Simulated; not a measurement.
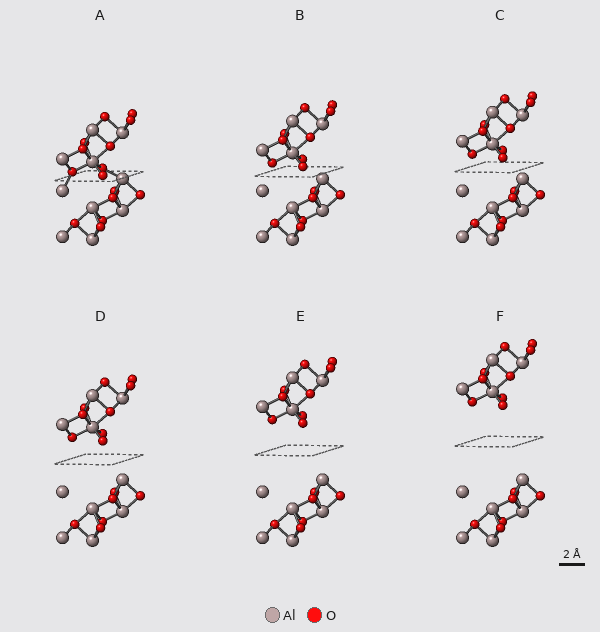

A scan of crystalline Al2O3 (R-3c) along one coordinate. A ball-and-stick model of the layers on both sides of the dashed plane, seen from the side, nearly along that plane.

These are results of DFT PBE, scalar-relativistic, plane waves, PAW, not measurements. (plane-wave cutoff 420 eV; k-point mesh 6 × 6 × 3; occupations gaussian; smearing width 0.05 eV; no spin polarisation). Energies (free energies at the smearing named) are counted from the relaxed crystal.

Which coordinate changes from frame to frame?

The crystal is pulled apart rigidly along the normal of the (0 0 1) plane of the conventional cell, at a cut between a plane of Al below and one of O above, 0.85 Å apart. In the frames the opening is 0.00 Å (A), 0.75 Å (B), 1.50 Å (C), 3.00 Å (D), 4.50 Å (E), 6.00 Å (F). One cut stands in each cell, which starts 8.7 Å high; nothing is relaxed, and the dashed outline marks the cut. Their energies are 0.0 J/m², 5.0 J/m², 10.5 J/m², 12.2 J/m², 12.4 J/m², 12.5 J/m².

Timing: 12 of the runs behind this (PBE single point; inputs of 20 atoms) needed 8.3 to 76 s of wall time each (median 30 s), on 2 threads of AMD EPYC 7R43 (Zen 3). The hosts were shared, so the times are rough. The program was a development build.
